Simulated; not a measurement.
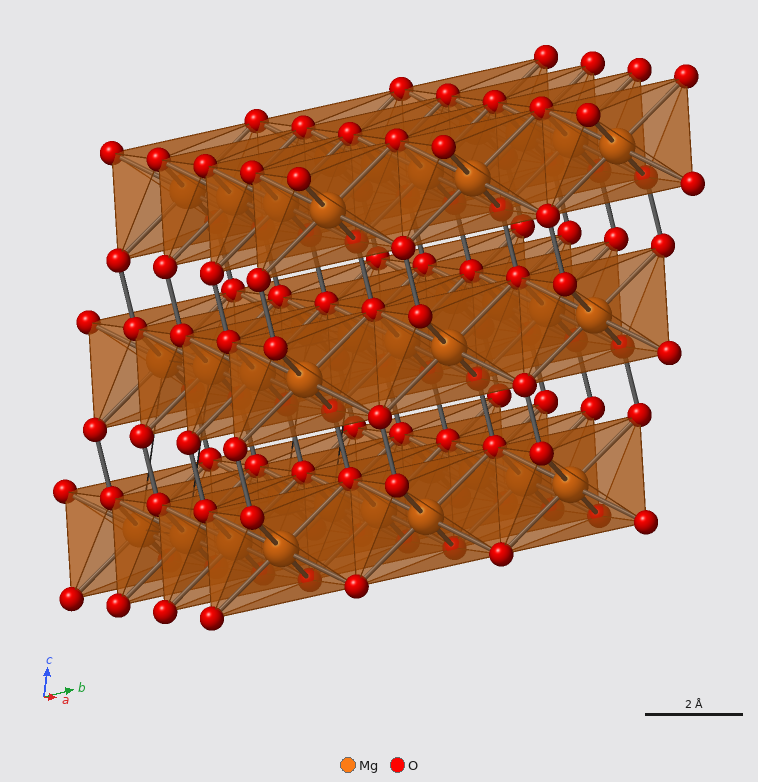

*The structure (polyhedral view of the reduced cell, repeated 3 × 2 × 2, seen at an oblique angle; polyhedra are completed across the faces of the cell).*

## Run report: MgO$_{2}$, band-structure calculation (part 1 of 2)

MgO$_{2}$ (C2/m, 3 atoms in the cell), computed with DFT, HSE06, plane waves, PAW, no spin polarisation (unnamed code).

The structure derives from a Materials Project entry. The geometry comes from this level: r2SCAN (a point of a series of strains). It belongs to a series of runs on one base structure; here: uniaxial_x strain -0.4%. Figures and captions count atoms from 1; the log counts them from 0 in places.

## Log
```
Warning: output.stress: scf.convergence.dr2_threshold = 1e-7 eV (the SCF's general default) is looser than the 3e-10 eV advised for a printed stress (1e-10 eV for each atom of the cell: 3). What an SCF threshold leaves in a stress goes as its square root, and in the free energy as the threshold itself, and one threshold admits the most on a small cell: of the crystals measured, under no hybrid functional and no lock of the moments, on runs that ended without the residual-converged pass, on stresses that held no estimate of that error, the worst erred by over 100 MPa in a component at 1e-7 eV an atom and by under 5 at 1e-10. Set scf.convergence.dr2_threshold to 3e-10 eV or tighter. The threshold is an SCF's pass mark: one that does not reach it within its budget of iterations ends unconverged, or closes short of it on a stop that the run arms, and scf.convergence.dr2_threshold's page says what that costs each kind of run
Warning: output.stress: scf.exx.energy_threshold = 1e-6 eV is looser than the 3e-8 eV advised for a stress under a hybrid functional (1e-8 eV for each atom of the cell: 3). Every SCF of the exchange loop can meet its threshold on dr2 while the loop round them stops early: no threshold on dr2 bounds what that leaves in the stress. Set scf.exx.energy_threshold to 3e-8 eV or tighter. The threshold is the loop's pass mark: a loop that does not reach it within its budget of cycles ends unconverged, and scf.exx.energy_threshold's page has the law
scf.n_extra_bands = 4 over 11 filled bands (N_el = 22.0): the run solves 15 bands
Engine: dft, aarch64-unknown-linux-gnu
Pseudopotentials: kind: paw
Pseudopotential: Mg, paw, valence charge 10, recommended cutoff 420 eV (normal), Mg.paw
Pseudopotential: O, paw, valence charge 6, recommended cutoff 420 eV (normal), O.paw
Functional definition: HSE06
  parameter a = 0.25
  parameter omega = 0.11/bohr
  exchange = pbe_x - a*pbe_x_sr(omega) + a*exact_x_sr(omega)
  correlation = pbe_c
davidson cushion auto → on  (no smearing: the cushion is to keep the highest requested band from converging to the state above it; pin scf.eigensolver.cushion to override)
Crystal: 3 atoms, lattice volume = 29.755 Å³
Basis set: ecut = 420 eV, 583 PW (Γ), exchange–correlation on 54×54×54 points (8 copies of the dense FFT grid, shifted against one another)
Bands: 15, of which v1, the nominal top of the filled ones, is band 11 counted from 1 (10 counted from 0)
Symmetry: 4 space group operations
Space group: C2/m (ITA 12), of the structure as read, at distance tolerance 3.1e-5 Å
k-points: 68 of 216
Non-local potential: Mg, projectors of the file, l = 0: 3, l = 1: 2, l = 2: 1
Non-local potential: O, projectors of the file, l = 0: 2, l = 1: 2, l = 2: 1
PAW form: soft (Blöchl's): semilocal exchange-correlation on the pseudo side does not see the compensation charge
PAW frozen core: Mg, regenerated for the run's functional, and the local potential with it (the file was generated under x = pbe(κ = 0.804, μ = 0.2195149727645171), c = pbe(β = 0.06672455060314922))
PAW frozen core: O, regenerated for the run's functional, and the local potential with it (the file was generated under x = pbe(κ = 0.804, μ = 0.2195149727645171), c = pbe(β = 0.06672455060314922))
PAW one-centre angular grid: Mg, 110 points (default); XC on 96 Gauss nodes
PAW one-centre angular grid: O, 110 points (default); XC on 96 Gauss nodes
Initial density: superposition of atomic densities (neutral atoms: chi_scale 0, normalization atom), corrected by the library's trained network
Initial wavefunctions: pseudopotential atomic-orbital guess
Functional: x = pbe(κ = 0.804, μ = 0.2195149727645171), c = pbe(β = 0.06672455060314922), warm-up for x = pbe(κ = 0.804, μ = 0.2195149727645171) + 0.25 (exact − pbe) at short range (hse, ω = 0.20786987370883472 Å⁻¹), c = pbe(β = 0.06672455060314922); HSE06 as pw.x's `hse` composes it (authors' and Libxc's form: `xc: wpbeh`)
SCF iter   1: F=—  HF=-3058.552486 eV  |F-HF|=—  |Δ(HF+E_count)|=         —  Δρ=5.12e-3  dr2=4.61e-3  ethr=1.77e-3  ⟨swp⟩=7.8  Hψ=4783  notcnv=0
preconditioner: auto → none  [insulator: Δε(μ)=2.560 eV  Ē_g=16.801 eV  n_scr=8 (ndim 8)  ℏωp=25.5 eV  f_vac=0.034]
SCF iter   2: F=-3058.552718 eV  HF=-3058.552511 eV  |F-HF|=2.07e-4  |Δ(HF+E_count)|=   2.50e-5  Δρ=2.58e-3  dr2=5.66e-4  ethr=2.09e-5  ⟨swp⟩=3.6  Hψ=3015  notcnv=0  defer=5
SCF 1 stopped early in 2 iterations: F = -3058.552718 eV  dr2 = 5.66e-4
  greatest PAW one-centre occupation: 1.000 electrons in one spin orbital (limit 2), on the Mg atom at site 0 (counted from 0), in its partial waves of l = 0
Initial density: handed on by an earlier stage of this run
Initial wavefunctions: those handed on with the density
Functional: x = pbe(κ = 0.804, μ = 0.2195149727645171) + 0.25 (exact − pbe) at short range (hse, ω = 0.20786987370883472 Å⁻¹), c = pbe(β = 0.06672455060314922); HSE06 as pw.x's `hse` composes it (authors' and Libxc's form: `xc: wpbeh`)
Exchange kernel: α = 0.2500, screened, ω = 0.2079 Å⁻¹, Wigner–Seitz truncation, v(0) = 1044.0580 eV·Å³, q-mesh 6×6×6, nearest image of the exchange supercell L = 18.86 Å, pair-density grid 18×18×18, without the augmentation charges, whose exchange is taken in its separable form by FFT convolution over the k-point mesh (sized by the pseudopotential files, 18×18×27 at the most), smooth part of the exact exchange by density-matrix convolution
Frozen-core exchange: fock
SCF iter   1: F=—  HF=-3058.371131 eV  |F-HF|=—  |Δ(HF+E_count)|=         —  Δρ=9.93e-3  dr2=1.05e-2  ethr=2.57e-5  ⟨swp⟩=5.2  Hψ=4565  notcnv=0
preconditioner: auto → none  [insulator: Δε(μ)=4.702 eV  Ē_g=19.453 eV  n_scr=8 (ndim 8)  ℏωp=25.5 eV  f_vac=0.035]
SCF iter   2: F=—  HF=-3058.367855 eV  |F-HF|=—  |Δ(HF+E_count)|=   3.28e-3  Δρ=4.58e-3  dr2=2.80e-3  ethr=2.57e-5  ⟨swp⟩=2.0  Hψ=2312  notcnv=0
iter 3 solved again at ethr=2.53e-7 eV; its pass at ethr=8.40e-6 eV (dr2=5.57e-5 eV) is discarded
SCF iter   3: F=—  HF=-3058.367251 eV  |F-HF|=—  |Δ(HF+E_count)|=   6.04e-4  Δρ=4.22e-4  dr2=6.81e-4  ethr=2.53e-7  ⟨swp⟩=3.0  Hψ=5144  notcnv=0  defer=1
SCF iter   4: F=—  HF=-3058.373883 eV  |F-HF|=—  |Δ(HF+E_count)|=   6.63e-3  Δρ=8.92e-4  dr2=1.15e-4  ethr=2.41e-7  ⟨swp⟩=4.0  Hψ=4217  notcnv=0  defer=1
SCF iter   5: F=—  HF=-3058.373850 eV  |F-HF|=—  |Δ(HF+E_count)|=   3.27e-5  Δρ=1.16e-4  dr2=7.26e-6  ethr=2.41e-7  ⟨swp⟩=3.0  Hψ=2976  notcnv=0
SCF iter   6: F=-3058.373908 eV  HF=-3058.373910 eV  |F-HF|=2.35e-6  |Δ(HF+E_count)|=   6.00e-5  Δρ=1.13e-4  dr2=1.54e-6  ethr=6.15e-9  ⟨swp⟩=4.1  Hψ=3867  notcnv=0
SCF 2 stopped early in 6 iterations: F = -3058.373908 eV  dr2 = 1.54e-6
  Residual-converged pass: ⟨swp⟩=3.0  Hψ=2302  notcnv=0  max |occ|·‖R‖ = 6.3e-6 eV (tolerance 6.7e-6 eV)  dr2=1.54e-6  dr2_onsite=1.72e-7  max |Δocc| = 0.0e0
hybrid outer 1: dexx = +7.100e-3 eV, tail = 5.12e-5 eV
Exchange kernel: α = 0.2500, screened, ω = 0.2079 Å⁻¹, Wigner–Seitz truncation, v(0) = 1044.0580 eV·Å³, q-mesh 6×6×6, nearest image of the exchange supercell L = 18.86 Å, pair-density grid 18×18×18, without the augmentation charges, whose exchange is taken in its separable form by FFT convolution over the k-point mesh (sized by the pseudopotential files, 18×18×27 at the most), smooth part of the exact exchange by density-matrix convolution
Frozen-core exchange: fock
SCF iter   1: F=—  HF=-3058.373934 eV  |F-HF|=—  |Δ(HF+E_count)|=         —  Δρ=6.68e-5  dr2=5.26e-7  ethr=1.16e-6  ⟨swp⟩=2.7  Hψ=2372  notcnv=0
preconditioner: auto → none  [insulator: Δε(μ)=4.741 eV  Ē_g=19.465 eV  n_scr=8 (ndim 8)  ℏωp=25.5 eV  f_vac=0.051]
SCF iter   2: F=—  HF=-3058.373935 eV  |F-HF|=—  |Δ(HF+E_count)|=   4.95e-7  Δρ=2.98e-5  dr2=9.58e-8  ethr=2.18e-9  ⟨swp⟩=4.1  Hψ=3711  notcnv=0  defer=1
SCF iter   3: F=—  HF=-3058.373935 eV  |F-HF|=—  |Δ(HF+E_count)|=   1.57e-8  Δρ=1.40e-5  dr2=1.48e-8  ethr=3.59e-10  ⟨swp⟩=3.0  Hψ=2517  notcnv=0
SCF iter   4: F=-3058.373935 eV  HF=-3058.373935 eV  |F-HF|=1.91e-10  |Δ(HF+E_count)|=   3.60e-8  Δρ=3.74e-6  dr2=1.26e-9  ethr=6.03e-11  ⟨swp⟩=3.4  Hψ=3087  notcnv=0  defer=11
SCF 3 converged in 4 iterations: F = -3058.373935 eV  dr2 = 1.26e-9
  Residual-converged pass: ⟨swp⟩=3.0  Hψ=2728  notcnv=0  max |occ|·‖R‖ = 4.7e-7 eV (tolerance 5.4e-7 eV)  dr2=1.28e-9  dr2_onsite=1.64e-10  max |Δocc| = 0.0e0
hybrid outer 2: dexx = +3.394e-7 eV, tail = 2.14e-8 eV, Δε = 4.31e-3 eV (about 1.43e-4 eV left of the loop's levels), ΔF = 1.03e-2 eV/Å (tail 1.54e-3)
Exchange kernel: α = 0.2500, screened, ω = 0.2079 Å⁻¹, Wigner–Seitz truncation, v(0) = 1044.0580 eV·Å³, q-mesh 6×6×6, nearest image of the exchange supercell L = 18.86 Å, pair-density grid 18×18×18, without the augmentation charges, whose exchange is taken in its separable form by FFT convolution over the k-point mesh (sized by the pseudopotential files, 18×18×27 at the most), smooth part of the exact exchange by density-matrix convolution
Frozen-core exchange: fock
SCF iter   1: F=—  HF=-3058.373935 eV  |F-HF|=—  |Δ(HF+E_count)|=         —  Δρ=4.35e-6  dr2=1.40e-9  ethr=4.86e-10  ⟨swp⟩=3.3  Hψ=2426  notcnv=0
SCF iter   2: F=-3058.373935 eV  HF=-3058.373935 eV  |F-HF|=6.23e-11  |Δ(HF+E_count)|=  2.23e-10  Δρ=1.22e-6  dr2=1.03e-10  ethr=6.27e-12  ⟨swp⟩=3.0  Hψ=3212  notcnv=0
SCF 4 converged in 2 iterations: F = -3058.373935 eV  dr2 = 1.03e-10
  Residual-converged pass: ⟨swp⟩=2.4  Hψ=2065  notcnv=0  max |occ|·‖R‖ = 7.6e-7 eV (tolerance 7.6e-7 eV)  dr2=1.03e-10  dr2_onsite=1.18e-11  max |Δocc| = 0.0e0
```

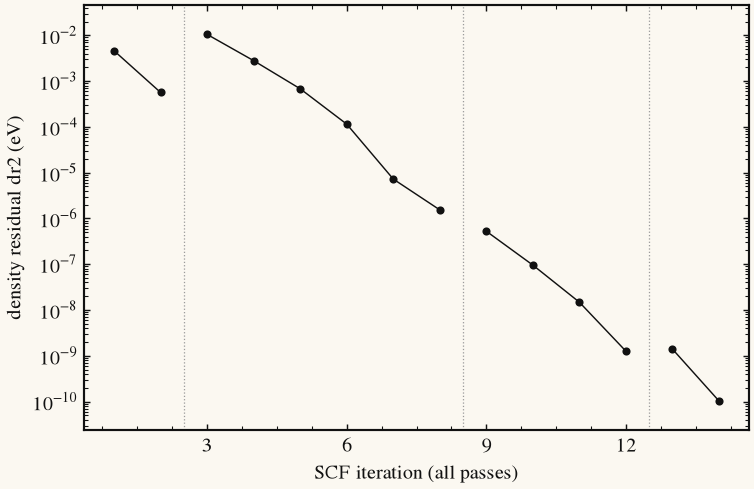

*Convergence of the self-consistent field: density residual dr2 against the SCF iteration. The run starts with a semilocal functional; after that each stretch between dotted lines is one SCF of the hybrid functional between two exact rebuilds of the exchange operator by the outer loop. Early passes are stopped at a loose threshold.*

The passes take 2, 6, 4 and 2 iterations.

```
hybrid outer 3: dexx = +2.597e-10 eV, tail = 2.36e-10 eV, Δε = 3.34e-5 eV (about 5.96e-6 eV left of the loop's levels), ΔF = 4.19e-5 eV/Å (tail 1.14e-4)
the search or the solves at the SCF's close seem to have found levels that the self-consistency loop had missed (the run counts 1). By its estimate they hold under 1e-12 electrons; where the run keeps them, the occupations were computed again with them
NSCF: frozen V_eff on 8 k-points
hybrid SCF converged: 3 outer / 12 inner (+2 warm-up), last move |dexx| = 2.60e-10 eV, tail = 2.36e-10 eV
Stability not checked: this state was not tested for a lower state beside it, because the functional holds exact exchange (a hybrid, or Hartree-Fock), whose exchange loop this test does not read (fock_operator; see scf.lower_state_search)
Free energy (F): -3058.373935 eV
Frozen-core exchange: fock
Harris-Foulkes:  -3058.373935 eV  (|F-HF|=6.23e-11)
Internal energy: -3058.373935 eV  (E = F + TS)
E sigma→0 (E₀):  -3058.373935 eV
Fermi energy:    5.616920 eV
--- Per-component energies (eV) ---
  E_band       = -402.922124
  E_kinetic    = 429.987846
  E_local      = -2110.440849  (includes V_loc(G=0)·N_el)
  E_nonlocal   = 188.973321
  E_hartree    = 736.748807
  E_xc         = -142.652093
  E_vxc        = -180.743335  (∫ρ·V_xc dr)
  E_exx        = -90.286870  (= α·E_x^exact, valence–valence)
  E_paw        = -551.810984  (= ΣΔE_a)
  E_vpaw       = -23.627859  (= ΣTr[D̂ρ^β])
  E_aug_tail   = 0.004877  (compensation charges beyond the density's cutoff)
  E_ewald      = -1518.809787
  E_core_change = -0.088201  (= ΣΔE_core)
  E_smearing   = -0.000000  (= −TS)
  E_closure    = -0.000000  (closes the sum)
  Σ components = -3058.373935   (vs F -3058.373935, Δ=4.55e-13)
--- Forces (eV/Å), atoms counted from 1 ---
  atom   1  Mg     0.00000000     0.00000000    -0.00000000
  atom   2  O     -0.00000000     0.00415964     0.77425776
  atom   3  O      0.00000000    -0.00415964    -0.77425776
  max |Σ_I F_I| component: 0.00e0 eV/Å
--- Stress (GPa, compression-positive) ---
        1.673509       0.000000       0.000000
        0.000000       1.182635       0.030400
        0.000000       0.030393      -5.506863
  P = ⅓ Tr σ = -0.8836 GPa (-8.836 kbar)
--- Band table (eV; the first three rows and the last of 68) ---
  k-point 0: bands = ["-72.0453", "-36.9599", "-36.9367", "-36.9362", "-17.6165", "-10.1701", "-2.2008", "1.9175", "1.9378", "4.6931", "4.7027", "12.4079", "13.3663", "20.3840", "22.1821"]
  k-point 1: bands = ["-72.0445", "-36.9584", "-36.9470", "-36.9390", "-17.4744", "-10.2529", "-2.0054", "1.1806", "1.8357", "4.5213", "4.5816", "13.0266", "13.7449", "20.3855", "20.9336"]
  k-point 2: bands = ["-72.0431", "-36.9687", "-36.9553", "-36.9435", "-17.1742", "-10.4213", "-1.5923", "-0.1470", "1.6411", "4.3470", "4.3528", "12.8298", "15.6002", "19.0739", "20.6466"]
  k-point 67: bands = ["-72.0451", "-36.9648", "-36.9368", "-36.9363", "-17.0350", "-12.0103", "0.8742", "1.3411", "1.3537", "5.5933", "5.6169", "10.3576", "12.6874", "17.8888", "22.3701"]
```

Run time: the HSE06 single point behind this (3 atoms in its input) took 47 s of wall time on 4 threads of Arm Neoverse N1, with a peak memory of 1.1 GiB. Launch command: `dft run input.yaml --threads 4 --pin off --max-ram 3686MiB --backend cpu --events-out ev --progress --plain --runs-dir out`. The host was shared, and the unnamed code was a development build.
